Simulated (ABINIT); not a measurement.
Run report: Ti, optical-spectrum calculation (part 2 of 2)

Continued. System: Ti (1 atom in the cell). Method: Kohn-Sham DFT of a periodic cell, LDA, PseudoDojo NC SR LDA v0.4.1 standard, no spin polarisation (ABINIT 10.8.3); cutoff 952.4 eV, 14×14×14 k-mesh, fermi-dirac of 0.2 eV. The structure derives from an entry of the Crystallography Open Database.

Geometry of the input (Å; fractional positions):
```
-1.6410  1.6410  1.6410
1.6410  -1.6410  1.6410
1.6410  1.6410  -1.6410
Ti 0.0000  0.0000  0.0000
```

**Log, continued**
```
--- !ResultsGS
iteration_state: {dtset: 1, }
comment   : Summary of ground state results
lattice_vectors:
- [ -3.1010406,   3.1010406,   3.1010406, ]
- [  3.1010406,  -3.1010406,   3.1010406, ]
- [  3.1010406,   3.1010406,  -3.1010406, ]
lattice_lengths: [   5.37116,    5.37116,    5.37116, ]
lattice_angles: [109.471, 109.471, 109.471, ] # degrees, (23, 13, 12)
lattice_volume:   1.1928404E+02
convergence: {deltae:  1.918E-13, res2:  1.164E-13, residm:  6.760E-04, diffor: null, }
etotal    :  -5.93452548E+01
entropy   :   0.00000000E+00
fermie    :   3.38096571E-01
cartesian_stress_tensor: # hartree/bohr^3
- [  3.48096041E-04,   0.00000000E+00,   0.00000000E+00, ]
- [  0.00000000E+00,   3.48096041E-04,   0.00000000E+00, ]
- [  0.00000000E+00,   0.00000000E+00,   3.48096041E-04, ]
pressure_GPa:  -1.0241E+01
xred      :
- [  0.0000E+00,   0.0000E+00,   0.0000E+00, Ti]
cartesian_forces: # hartree/bohr
- [ -0.00000000E+00,  -0.00000000E+00,  -0.00000000E+00, ]
force_length_stats: {min:   0.00000000E+00, max:   0.00000000E+00, mean:   0.00000000E+00, }
...

 Integrated electronic density in atomic spheres:
 ------------------------------------------------
 Atom  Sphere_radius  Integrated_density
    1        2.00000          9.53707159
================================================================================

 ----iterations are completed or convergence reached----

 Mean square residual over all n,k,spin=   63.765E-08; max=  67.595E-05
 reduced coordinates (array xred) for    1 atoms
       0.000000000000      0.000000000000      0.000000000000
 rms dE/dt=  0.0000E+00; max dE/dt=  0.0000E+00; dE/dt below (all hartree)
    1       0.000000000000      0.000000000000      0.000000000000

 cartesian coordinates (angstrom) at end:
    1      0.00000000000000     0.00000000000000     0.00000000000000

 cartesian forces (hartree/bohr) at end:
    1     -0.00000000000000    -0.00000000000000    -0.00000000000000
 frms,max,avg= 0.0000000E+00 0.0000000E+00   0.000E+00  0.000E+00  0.000E+00 h/b

 cartesian forces (eV/Angstrom) at end:
    1     -0.00000000000000    -0.00000000000000    -0.00000000000000
 frms,max,avg= 0.0000000E+00 0.0000000E+00   0.000E+00  0.000E+00  0.000E+00 e/A
 length scales=  1.889726125908  1.889726125908  1.889726125908 bohr
              =  1.000000000000  1.000000000000  1.000000000000 angstroms
 Fermi (or HOMO) energy (hartree) =   0.33810   Average Vxc (hartree)=  -0.43349
 Eigenvalues (hartree) for nkpt= 168  k points:
 kpt#   1, nband= 10, wtk=  0.00146, kpt= -0.0179 -0.0179  0.0536 (reduced coord)
  -1.71812   -0.84358   -0.84312   -0.84312    0.12554    0.37178    0.37178    0.37462
   0.43608    0.43608
      occupation numbers for kpt#   1
   2.00000    2.00000    2.00000    2.00000    2.00000    0.02026    0.02026    0.01380
   0.00000    0.00000
 prteigrs : prtvol=0 or 1, do not print more k-points.

--- !EnergyTerms
iteration_state     : {dtset: 1, }
comment             : Components of total free energy in Hartree
kinetic             :  2.35232606593831E+01
hartree             :  1.22400129246798E+01
xc                  : -8.61903587981258E+00
Ewald energy        : -4.22478845776220E+01
psp_core            :  1.49327258153741E+00
local_psp           : -4.60153645778689E+01
non_local_psp       :  2.91026322275748E-01
internal            : -5.93347125474275E+01
'-kT*entropy'       : -1.05422615088294E-02
total_energy        : -5.93452548089363E+01
total_energy_eV     : -1.61486665047213E+03
band_energy         : -7.39375642355698E+00
...

 Cartesian components of stress tensor (hartree/bohr^3)
  sigma(1 1)=  3.48096041E-04  sigma(3 2)=  0.00000000E+00
  sigma(2 2)=  3.48096041E-04  sigma(3 1)=  0.00000000E+00
  sigma(3 3)=  3.48096041E-04  sigma(2 1)=  0.00000000E+00

-Cartesian components of stress tensor (GPa)         [Pressure= -1.0241E+01 GPa]
- sigma(1 1)=  1.02413391E+01  sigma(3 2)=  0.00000000E+00
- sigma(2 2)=  1.02413391E+01  sigma(3 1)=  0.00000000E+00
- sigma(3 3)=  1.02413391E+01  sigma(2 1)=  0.00000000E+00

================================================================================
== DATASET  2 ==================================================================

--- !DatasetInfo
iteration_state: {dtset: 2, }
dimensions: {natom: 1, nkpt: 168, mband: 16, nsppol: 1, nspinor: 1, nspden: 1, mpw: 1201, }
cutoff_energies: {ecut:  35.0, pawecutdg:  -1.0, }
electrons: {nelect:   1.20000000E+01, charge:   0.00000000E+00, occopt:   3.00000000E+00, tsmear:   7.34986444E-03, }
meta: {optdriver: 0, ionmov: 0, optcell: 0, iscf: -3, paral_kgb: 0, }
...

 mkfilename : getden/=0, take file _DEN from output of DATASET   1.

 Exchange-correlation functional for the present dataset will be:
  LDA: Perdew-Wang 92 LSD fit to Ceperley-Alder data - ixc=7
  J.P.Perdew and Y.Wang, PRB 45, 13244 (1992)

 Real(R)+Recip(G) space primitive vectors, cartesian coordinates (Bohr,Bohr^-1):
 R(1)= -3.1010406  3.1010406  3.1010406  G(1)=  0.0000000  0.1612362  0.1612362
 R(2)=  3.1010406 -3.1010406  3.1010406  G(2)=  0.1612362  0.0000000  0.1612362
 R(3)=  3.1010406  3.1010406 -3.1010406  G(3)=  0.1612362  0.1612362  0.0000000
 Unit cell volume ucvol=  1.1928404E+02 bohr^3
 Angles (23,13,12)=  1.09471221E+02  1.09471221E+02  1.09471221E+02 degrees

 getcut: wavevector=  0.0000  0.0000  0.0000  ngfft=  30  30  30
         ecut(hartree)=     35.000   => boxcut(ratio)=   2.09727
--------------------------------------------------------------------------------

================================================================================

--- !BeginCycle
iteration_state: {dtset: 2, }
solver: {iscf: -3, nstep: 120, nline: 4, wfoptalg: 0, }
tolerances: {tolwfr: 1.00E-12, }
...

     iter   Etot(hartree)      deltaE(h)  residm     vres2
 Non-SCF case, kpt    1 ( -0.01786 -0.01786  0.05357), residuals and eigenvalues=
  2.82E-13  8.91E-13  1.92E-13  1.15E-13  1.49E-13  8.34E-13  2.90E-13  4.85E-13
  5.01E-13  6.85E-13  3.29E-13  4.62E-13  5.99E-13  7.90E-08  4.92E-07  1.33E-04
 -1.7181E+00 -8.4358E-01 -8.4312E-01 -8.4312E-01  1.2554E-01  3.7178E-01
  3.7178E-01  3.7462E-01  4.3608E-01  4.3608E-01  9.7586E-01  9.7586E-01
  9.7984E-01  1.1866E+00  1.1866E+00  1.2564E+00
 prteigrs : prtvol=0 or 1, do not print more k-points.

--- !ResultsGS
iteration_state: {dtset: 2, }
comment   : Summary of ground state results
lattice_vectors:
- [ -3.1010406,   3.1010406,   3.1010406, ]
- [  3.1010406,  -3.1010406,   3.1010406, ]
- [  3.1010406,   3.1010406,  -3.1010406, ]
lattice_lengths: [   5.37116,    5.37116,    5.37116, ]
lattice_angles: [109.471, 109.471, 109.471, ] # degrees, (23, 13, 12)
lattice_volume:   1.1928404E+02
convergence: {deltae:  0.000E+00, res2:  0.000E+00, residm:  9.970E-13, diffor:  0.000E+00, }
etotal    :  -5.93452548E+01
entropy   :   0.00000000E+00
fermie    :   3.38096565E-01
cartesian_stress_tensor: null
pressure_GPa: null
xred      :
- [  0.0000E+00,   0.0000E+00,   0.0000E+00, Ti]
cartesian_forces: null
force_length_stats: {min: null, max: null, mean: null, }
...

 Integrated electronic density in atomic spheres:
 ------------------------------------------------
 Atom  Sphere_radius  Integrated_density
    1        2.00000          9.53707161
================================================================================

 ----iterations are completed or convergence reached----

 Mean square residual over all n,k,spin=   43.104E-14; max=  99.700E-14
 reduced coordinates (array xred) for    1 atoms
       0.000000000000      0.000000000000      0.000000000000

 cartesian coordinates (angstrom) at end:
    1      0.00000000000000     0.00000000000000     0.00000000000000
 length scales=  1.889726125908  1.889726125908  1.889726125908 bohr
              =  1.000000000000  1.000000000000  1.000000000000 angstroms
 Eigenvalues (hartree) for nkpt= 168  k points:
 kpt#   1, nband= 16, wtk=  0.00146, kpt= -0.0179 -0.0179  0.0536 (reduced coord)
  -1.71812   -0.84358   -0.84312   -0.84312    0.12554    0.37178    0.37178    0.37462
   0.43608    0.43608    0.97586    0.97586    0.97984    1.18662    1.18662    1.25645
      occupation numbers for kpt#   1
   2.00000    2.00000    2.00000    2.00000    2.00000    0.02026    0.02026    0.01380
   0.00000    0.00000    0.00000    0.00000    0.00000    0.00000    0.00000    0.00000
 prteigrs : prtvol=0 or 1, do not print more k-points.

--- !EnergyTerms
iteration_state     : {dtset: 2, }
comment             : Components of total free energy in Hartree
kinetic             :  2.35232608871561E+01
hartree             :  1.22400129246798E+01
xc                  : -8.61903587981258E+00
Ewald energy        : -4.22478845776220E+01
psp_core            :  1.49327258153741E+00
local_psp           : -4.60153645778689E+01
non_local_psp       :  2.91026289581111E-01
internal            : -5.93347123523491E+01
'-kT*entropy'       : -1.05422615744998E-02
total_energy        : -5.93452546139236E+01
...

--- !EnergyTermsDC
iteration_state     : {dtset: 2, }
comment             : '"Double-counting" decomposition of free energy'
band_energy         : -7.39375652222675E+00
Ewald energy        : -4.22478845776220E+01
psp_core            :  1.49327258153741E+00
xc_dc               : -1.11863440290496E+01
internal            : -5.93347125473609E+01
'-kT*entropy'       : -1.05422615744998E-02
total_energy_dc     : -5.93452548089354E+01
...

================================================================================
== DATASET  3 ==================================================================

--- !DatasetInfo
iteration_state: {dtset: 3, }
dimensions: {natom: 1, nkpt: 168, mband: 12, nsppol: 1, nspinor: 1, nspden: 1, mpw: 1201, }
cutoff_energies: {ecut:  35.0, pawecutdg:  -1.0, }
electrons: {nelect:   1.20000000E+01, charge:   0.00000000E+00, occopt:   3.00000000E+00, tsmear:   7.34986444E-03, }
meta: {optdriver: 8, wfk_task: 7, }
...

 mkfilename : getwfk/=0, take file _WFK from output of DATASET   2.

 Exchange-correlation functional for the present dataset will be:
  LDA: Perdew-Wang 92 LSD fit to Ceperley-Alder data - ixc=7
  J.P.Perdew and Y.Wang, PRB 45, 13244 (1992)

--------------------------------------------------------------------------------

 Computation of velocity matrix elements (DDK)

 Parameters extracted from the Abinit header:
    ecut:     35.0
    nkpt:    5488
    mband:   16
    nsppol:  1
    nspinor: 1
    useylm:  0
    inclvkb: 2
    bmin: 1, bmax: 16
    Computing diagonal and off-diagonal matrix elements
    Between band index bmin: 1, bmax: 16

== END DATASET(S) ==============================================================
================================================================================

 -outvars: echo values of variables after computation  --------
            acell      1.8897261259E+00  1.8897261259E+00  1.8897261259E+00 Bohr
           etotal1    -5.9345254809E+01
           etotal2    -5.9345254809E+01
           etotal3     0.0000000000E+00
            fcart1    -0.0000000000E+00 -0.0000000000E+00 -0.0000000000E+00
            fcart3     0.0000000000E+00  0.0000000000E+00  0.0000000000E+00
            rprim     -1.6410000000E+00  1.6410000000E+00  1.6410000000E+00
                       1.6410000000E+00 -1.6410000000E+00  1.6410000000E+00
                       1.6410000000E+00  1.6410000000E+00 -1.6410000000E+00
           strten1     3.4809604133E-04  3.4809604133E-04  3.4809604133E-04
                       0.0000000000E+00  0.0000000000E+00  0.0000000000E+00
           strten3     0.0000000000E+00  0.0000000000E+00  0.0000000000E+00
                       0.0000000000E+00  0.0000000000E+00  0.0000000000E+00
 Calculation completed.
```

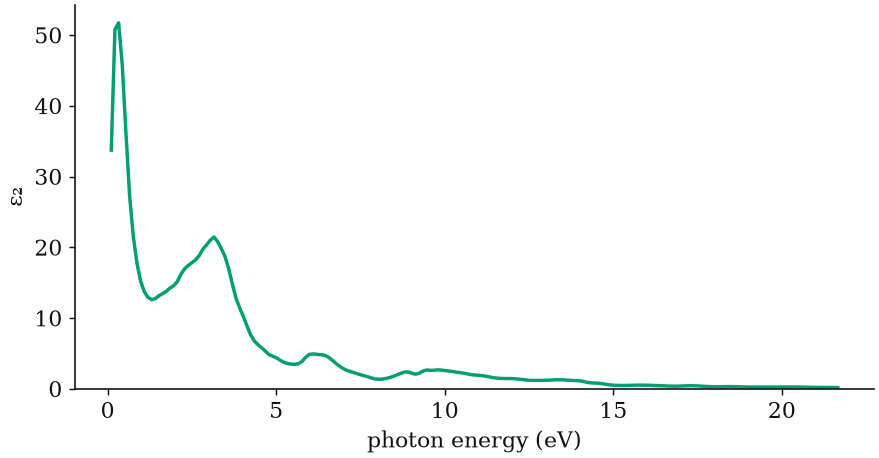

**Figure 1.** Imaginary part of the dielectric function (first component that the program prints). The highest peak, 51.7, lies at 0.33 eV.

**Results in brief**

| quantity | value |
| --- | --- |
| outcome | converged |
| space group (tolerance 0.01 Å) | Im-3m (229) |
| electrons treated | 12 |
| free energy | −1614.8667 eV |
| Fermi energy of the self-consistent step | 9.200 eV |
| pressure | −10.24 GPa |
| largest force (length of the vector) | under 0.001 eV/Å |
| hardware | 1 thread of Arm Neoverse V1, 112 GiB of memory available, shared host |

Points of doubt noted for this run: cutoff too low for stress; no intraband term. The cell is under a tension of 10.2 GPa at this level, so it is not at its volume of zero pressure.
